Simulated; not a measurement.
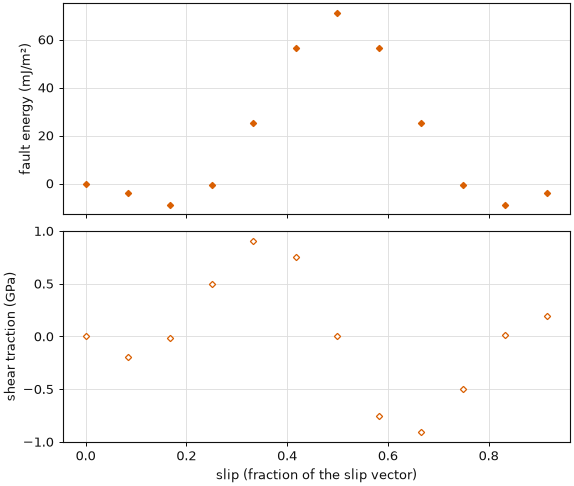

Plotted: fault energy and shear traction against slip for C, space group Fmmm (No. 69).

The given structure:
```
CELL_PARAMETERS angstrom
-1.22277 2.11674 0.00000
-1.22277 -2.11674 0.00000
0.00000 0.00000 13.47064
ATOMIC_POSITIONS crystal
C 0.91670 0.08330 0.12500
C 0.91670 0.08330 0.62500
C 0.41670 0.58330 0.87500
C 0.41670 0.58330 0.37500
C 0.08330 0.91670 0.87500
C 0.08330 0.91670 0.37500
C 0.58330 0.41670 0.12500
C 0.58330 0.41670 0.62500
```

Method: rigid slide of a crystal across a plane by tilting cell vector c, one fault a cell, unrelaxed, by plane-wave density functional theory with PAW datasets, free energies less that of the undisturbed cell; scalar-relativistic. Level: LDA, no spin polarisation.

| setting | value |
| --- | --- |
| wave cutoff | 420 eV |
| k mesh | 22×22×4 |
| occupations | Gaussian |
| smearing width | 0.15 eV |
| k shift | (0, 0, 0) (mesh steps) |
| start | relaxed |
| height of the cut | 0 (fraction of cell vector c) |
| slip vector | (1, -1) (multiples of cell vectors a and b) |

The points at slip 0.5833, 0.75, 0.8333 and 0.9167 follow from computed ones by symmetry.

How high is the barrier to slip, and is there a metastable fault?

Answer. The highest fault energy among the points, a lower bound to the barrier to rigid slip along this vector, is 71.1 mJ/m² at slip 0.5; at slip 0.167 the energy lies below that of the undisturbed crystal (−8.9 mJ/m²), which is therefore not the lowest state along this slip.

How does the shear traction vary with slip?

Answer. It goes from 0.00 GPa at slip 0.0000 to 0.19 GPa at 0.9167, not monotonically, with a high of 0.91 GPa at 0.3333 and a low of −0.91 GPa at 0.6667.

The computed values:

```
slip (fraction of the slip vector)  fault energy (mJ/m²)  shear traction (GPa)
                            0.0000                   0.0                  0.00
                            0.0833                  -4.1                 -0.19
                            0.1667                  -8.9                 -0.01
                            0.2500                  -0.7                  0.50
                            0.3333                  25.3                  0.91
                            0.4167                  56.7                  0.75
                            0.5000                  71.1                  0.00
                            0.5833                  56.7                 -0.75
                            0.6667                  25.3                 -0.91
                            0.7500                  -0.7                 -0.50
                            0.8333                  -8.9                  0.01
                            0.9167                  -4.1                  0.19
```

Run times: 8 of the runs behind this (LDA single point; inputs of 8 atoms) took 7.2 to 17 s of wall time each (median 13 s), on 2 threads of Intel Xeon 6975P-C (Granite Rapids). Launch command: `dft run input.yaml --threads 2 --pin off --max-ram 5120MiB --backend cpu --events-out ev --progress --plain --runs-dir out`. The hosts were shared, so the times are rough. The program was a development build.
